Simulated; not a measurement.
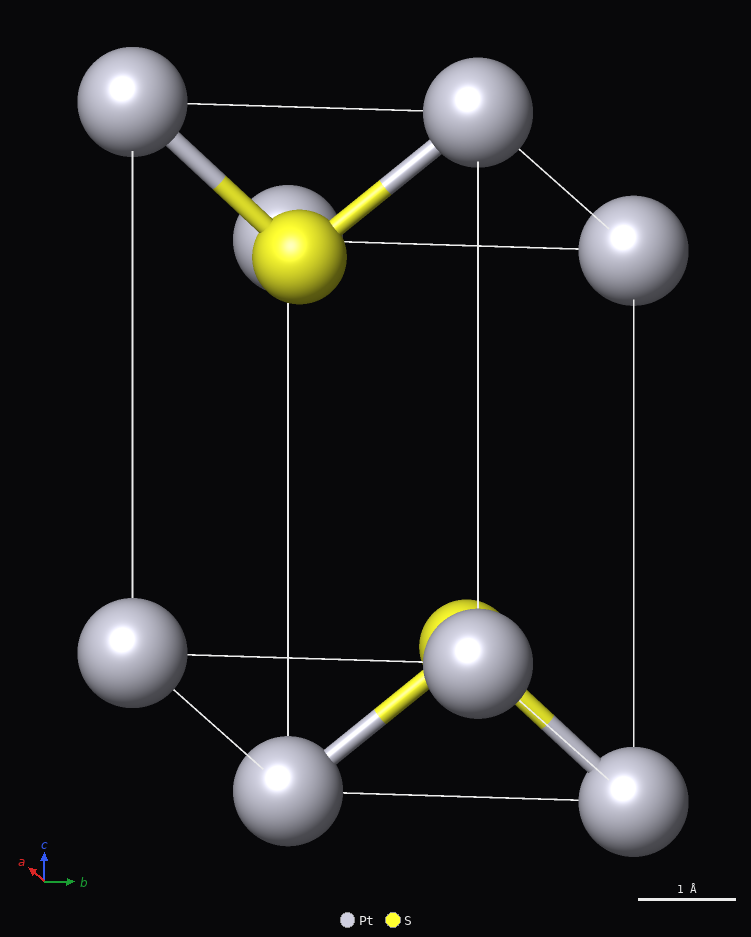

Structure drawing (ball-and-stick), viewed from a general direction. The frame is the unit cell; atoms at its boundary are shown with their periodic copies.

Lattice: a = 3.58 Å, b = 3.61 Å, c = 6.43 Å, α = 90.00°, β = 90.00°, γ = 120.86°.

The bonds drawn are Pt–S up to 3.01 Å (cut-off distances).

The composition is PtS$_{2}$.

### How many neighbours does S have, and of what kind?

Three Pt in a trigonal pyramidal arrangement at about 2.4 Å.

### What kind of network do the bonds form?

The contacts within bonding distance build PtS2 layers parallel to (001).

### What structure would it have without the distortion?

Strictly the space group is P-1 (No. 2, within 0.01 Å). It is a distorted form of a primitive hexagonal structure, space group P-3m1 (No. 164) within 0.25 Å: cadmium iodide (CdI₂, 1T) type.

The structure was taken from a structure as deposited in the Crystallography Open Database. The cell was then strained or its atoms displaced on purpose. It was run through an electronic-structure code as a DFT input.

The PBE single point with spin-orbit coupling behind this (3 atoms in its input) needed 20 s on 4 threads of Arm Neoverse V2, with a peak memory of 0.83 GiB. The host was shared with other jobs. The program was a development build.
